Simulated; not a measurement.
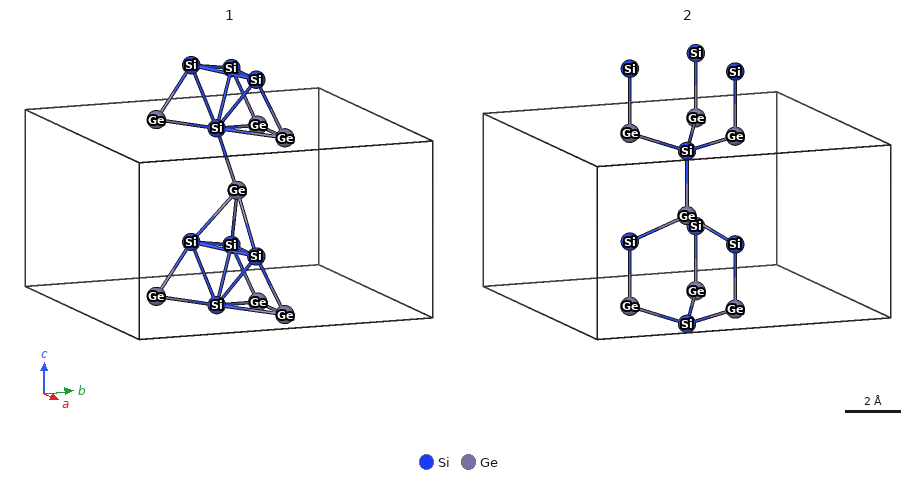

Two geometries of a wire of composition SiGe, drawn at one scale. One is the start of a relaxation, the other its converged end. Style: ball-and-stick. Shown: the cell of the calculation, with the vacuum cut short, slightly off an axis.

The calculation used DFT PBEsol, scalar-relativistic, plane waves, PAW. Settings: plane-wave cutoff 420 eV; k-point mesh 1 × 1 × 5; occupations gaussian; smearing width 0.05 eV; collinear spin; cell relaxed at fixed a, b, alpha, beta, gamma; force threshold 0.02 eV/Å; at most 45 steps.

**Which geometry has the lower energy?**

Structure 1 is the relaxed one. Case: wire along [0 0 1], 8 atoms a period. The largest moves relative to the centre of the atoms, 1.08 Å, are those of Si atoms. Largest moves by element: Si 1.08 Å, Ge 0.90 Å. Along the periodic axis the drawn cell goes c 6.443 → 6.588 Å (+2.2 %). Some distances before and after: Si–Si 3.901 → 2.458 Å, Si–Si 3.931 → 2.546 Å, Si–Si 3.931 → 2.623 Å, Ge–Ge 3.901 → 2.681 Å. Among the angles between lasting bonds that change: Ge–Si–Ge 109.8° → 170.1°, Si–Ge–Si 109.1° → 57.1°, Si–Ge–Si 109.8° → 60.9°. The energy falls by 3.948 eV per cell of the calculation in 24 accepted moves (26 points after the start). Largest force component: 0.56 eV/Å at the start, 0.0073 eV/Å at the end. The line search rejected the trial step at point 17 of the run, counted from 0. The SCF was repeated once at an unchanged geometry on a basis and grid sized afresh for the cell, which shifted the energy by 0.7 meV per cell of the calculation at most. The program noted that the starting moments weren't kept.

Limits of the set-up: the k-point mesh is coarse for a cell with partly filled bands.

The PBEsol cell relaxation behind this (8 atoms in its input) needed 3.8 min on 4 threads of Intel Xeon 6975P-C (Granite Rapids), with a peak memory of 1.7 GiB. Launch command: `dft run input.yaml --threads 4 --pin off --max-ram 11264MiB --backend cpu --events-out ev --progress --plain --runs-dir out`. The host was shared, so the time is rough. The program was a development build.
